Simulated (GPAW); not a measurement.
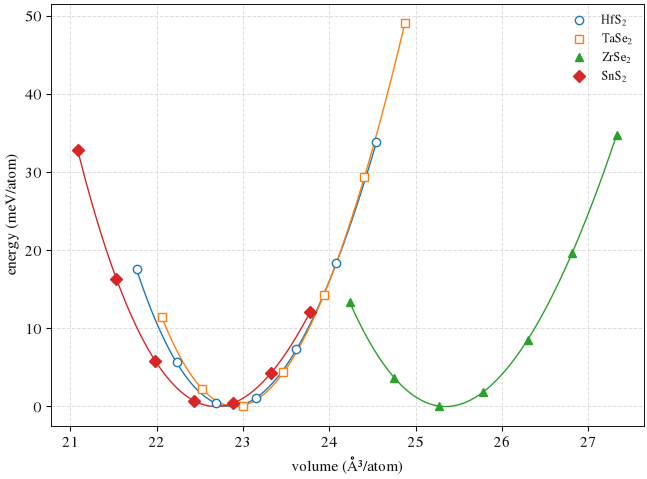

The plot gives the computed energy against volume, with one curve for each compound, for HfS₂, SnS₂, TaSe₂ and ZrSe₂ (all in space group P-3m1 (No. 164)).

How it was computed, with GPAW 26.7.0: PAW DFT in plane waves, on a grid or in atomic orbitals, no spin polarisation; energies at scaled volumes of the given cell, shape and fractions fixed, counted from the fit's minimum, third-order Birch-Murnaghan fit. Level: PBEsol.

- occupations: Fermi–Dirac
- smearing width: 0.05 eV
- potentials: PAW data sets made by gpaw setup for the functional
- wave cutoff: 600 eV

Settings that differ: HfS2: k mesh 8×8×5; TaSe2: k mesh 9×9×4; ZrSe2: k mesh 8×8×5; SnS2: k mesh 8×8×5.

Tabulate the plotted points.

HfS₂:
```tsv
volume (Å³/atom)	energy (meV/atom)
21.77	17.53
22.23	5.63
22.69	0.39
23.16	1.14
23.62	7.31
24.08	18.36
24.55	33.80
```

TaSe₂:
```tsv
volume (Å³/atom)	energy (meV/atom)
22.06	11.39
22.53	2.22
23.00	0.11
23.47	4.35
23.94	14.30
24.41	29.39
24.88	49.09
```

ZrSe₂:
```tsv
volume (Å³/atom)	energy (meV/atom)
24.24	13.35
24.75	3.69
25.27	0.06
25.78	1.86
26.30	8.56
26.82	19.68
27.33	34.78
```

SnS₂:
```tsv
volume (Å³/atom)	energy (meV/atom)
21.09	32.82
21.53	16.34
21.98	5.87
22.43	0.74
22.88	0.40
23.33	4.33
23.78	12.06
```

Note: the atomic fractions, and in a volume scan the shape, are frozen while scaling, which makes layered, chain and framework solids too stiff.

Time and hardware: 4 timed runs behind this (PBEsol equation of state; inputs of 3 atoms) took 3.8 to 11 min of wall time each, on one thread of various Arm Neoverse and Intel Xeon processors. The hosts were shared, so the times are rough.
